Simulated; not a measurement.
A series of calculations on C

Part 1: Relaxation

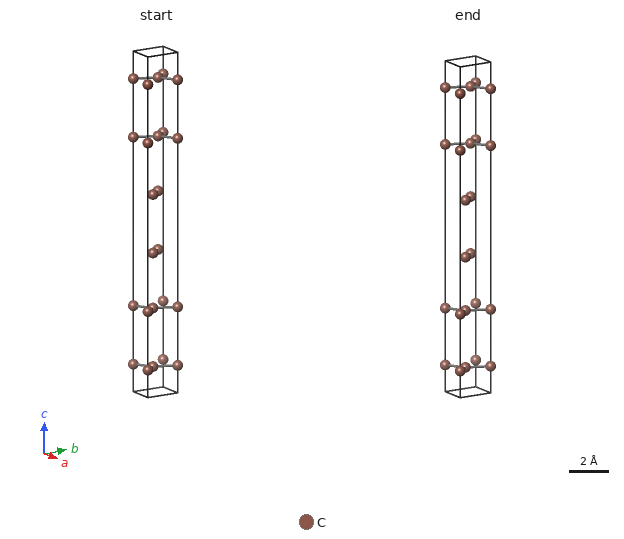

The structure of crystalline C (set up in R-3m) before (left) and after (right) a relaxation, at one scale.

The picture is a ball-and-stick view of the conventional cell (3 times the calculation's cell), seen slightly off an axis. Lengths and directions refer to the drawn axes.

Case: relaxed at 15 GPa.

The calculation used DFT PBEsol, scalar-relativistic, plane waves, PAW.

Input file:
```yaml
crystal:
  lattice:
    - [1.189511772, 0.6867649418, 6.0262355041]
    - [-1.189511772, 0.6867649418, 6.0262355041]
    - [0.0, -1.3735298835, 6.0262355041]
  atoms:
    - { symbol: C, position: [0.919284746, 0.919284746, 0.919284746] }
    - { symbol: C, position: [0.2525367798, 0.2525367798, 0.2525367798] }
    - { symbol: C, position: [0.7474632202, 0.7474632202, 0.7474632202] }
    - { symbol: C, position: [0.080715254, 0.080715254, 0.080715254] }
basis:
  ecutwfc: 420
kpoints:
  mp_grid: { grid: [18, 18, 18] }
hamiltonian:
  xc: pbesol
scf:
  occupations: { method: gaussian, width: 0.01 }
output:
  forces: true
  stress: true
  eigenvalues: true
relax:
  adjacent_minimum: "off"
  f_tol: 0.008
  max_steps: 50
  cell: { stress_tol: 0.08, p_target: 15.0 }
```

Command:
```bash
dft run input.yaml --threads 1 --pin off --max-ram 2560MiB --backend cpu --events-out ev --progress --plain --runs-dir out
```

Describe what moved and what it gained.

Answer. No atom moves by more than 0.005 Å relative to the cell. The volume changes by +1.5 %, with a = b 2.379 → 2.432 Å (+2.2 %), c 18.079 → 17.561 Å (−2.9 %). Near-neighbour distances that change, for instance: C1–C2 1.374 → 1.404 Å. The space group stays R-3m (No. 166). The energy falls by 50.6 meV per atom in 4 accepted moves (7 points after the start). With the target pressure of 15 GPa, the enthalpy E + pV changes by −40.0 meV per atom. The largest force component goes from 0.0098 to under 0.0001 eV/Å. The pressure goes from 38.43 to 15.01 GPa. The line search rejected the trial step at point 2 of the run, counted from 0. At 2 points the geometry stayed and the basis and grid were re-selected for the new cell (energy shift of 0.5 meV per atom at most each time). The run took 2.2 min on 1 thread of Intel(R) Xeon(R) Platinum 8259CL CPU @ 2.50GHz (Skylake/Cascade Lake) (shared host), peak memory 0.55 GiB.

Part 2: Relaxation

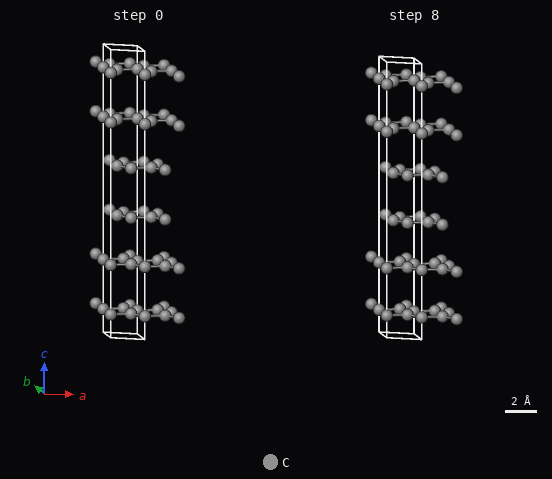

The structure of a crystal of C (set up in R-3m) before (left) and after (right) a relaxation, at one scale.

Style: ball-and-stick. Shown: the conventional cell (3 times the calculation's cell), repeated 2 × 2 × 1 with one cell outlined, slightly off an axis. Lengths and directions refer to the drawn axes.

Case: relaxed at 8 GPa.

Theory: DFT PBEsol, scalar-relativistic, plane waves, PAW. Set-up: plane-wave cutoff 420 eV; k-point mesh 18 × 18 × 18; occupations gaussian; smearing width 0.01 eV; target pressure 8 GPa; no spin polarisation; cell and atoms relaxed; force threshold 0.008 eV/Å; at most 50 steps.

Question: What changed between the two?

Answer: No atom moves by more than 0.005 Å relative to the cell. Cell: a = b 2.388 → 2.443 Å (+2.3 %), c 19.406 → 18.567 Å (−4.3 %). Volume +0.2 %. Among the contacts that change: C–C 1.379 → 1.411 Å. The space group stays R-3m (No. 166). Over 5 accepted moves (8 points after the start) the energy falls by 44.5 meV per atom. With the target pressure of 8 GPa, the enthalpy E + pV changes by −43.8 meV per atom. Largest force component: 0.006 eV/Å at the start, 0.00047 eV/Å at the end. The pressure goes from 30.08 to 7.99 GPa. The line search rejected the trial step at point 2 of the run, counted from 0. At 2 points the geometry stayed and the basis and grid were re-selected for the new cell (energy shift of 0.3 meV per atom at most each time).

Part 3: A change

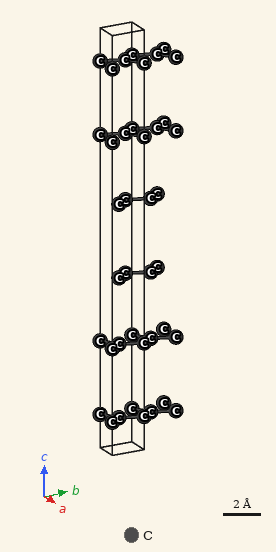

The starting point is a crystal of C (set up in R-3m). The picture is a ball-and-stick view of the conventional cell (3 times the calculation's cell), repeated 1 × 2 × 1 with one cell outlined, seen slightly off an axis. Lengths and directions refer to the drawn axes.

Method: DFT PBEsol, scalar-relativistic, plane waves, PAW. Set-up: plane-wave cutoff 420 eV; k-point mesh 18 × 18 × 18; occupations gaussian; smearing width 0.01 eV; no spin polarisation.

Change: The crystal is put under a hydrostatic pressure of 15 GPa. Cell and atoms are relaxed at that pressure.

**Predict the response.**

It costs 64.2 meV per atom. Pressure: 0.0 GPa before, 15.0 GPa after. Cell: a = b 2.459 → 2.432 Å (−1.1 %), c 23.102 → 17.561 Å (−24.0 %). Volume −25.6 %. The largest moves relative to the cell, 0.031 Å, are those of C atoms. Among the bonded contacts that change: C–C 1.420 → 1.404 Å. The space group stays R-3m (No. 166).

The changed structure in the same view:

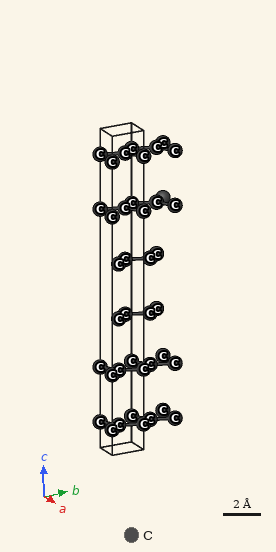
